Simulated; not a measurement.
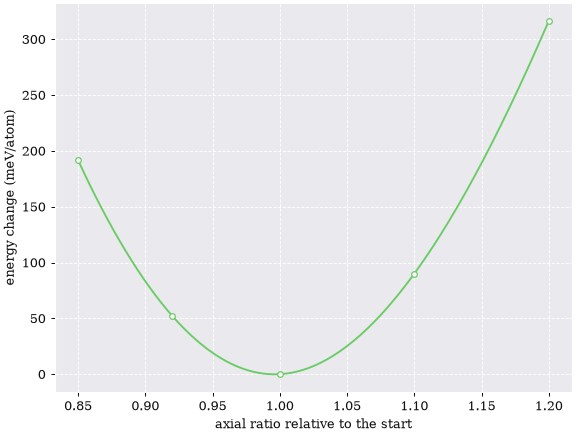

The picture above shows the energy change against relative axial ratio for MoW, space group Cmmm (No. 65).

The given structure:
```
CELL_PARAMETERS angstrom
1.57928 -2.23430 0.00000
1.57928 2.23430 0.00000
0.00000 0.00000 4.48659
ATOMIC_POSITIONS crystal
Mo 0.00000 0.00000 0.00000
W 0.50000 0.50000 0.50000
```

Calculation: deformation of a crystal at fixed volume, lengths along the axis scaled against those across it, fractional coordinates fixed, by plane-wave density functional theory with PAW datasets, free energies less that of the undisturbed cell; scalar-relativistic. Level: PBE, no spin polarisation.

wave cutoff 420 eV; k mesh 20×20×12; occupations Gaussian; smearing width 0.15 eV; k shift (0, 0, 0) (mesh steps); start as given; path axial; axis direction (0, 0, 1) (Cartesian unit vector).

### Where is the energy change lowest, and are there other minima?

The lowest computed point is at relative axial ratio 1.00 (0 meV/atom), and no other minimum shows.

Note: reference crystal is not relaxed; the atomic fractions, and in a volume scan the shape, are frozen while scaling, which makes layered, chain and framework solids too stiff.

Cost: 5 of the runs behind this (PBE single point; inputs of 2 atoms) took 19 to 24 s of wall time each (median 20 s), on one thread (processor not recorded). The program was a development build.
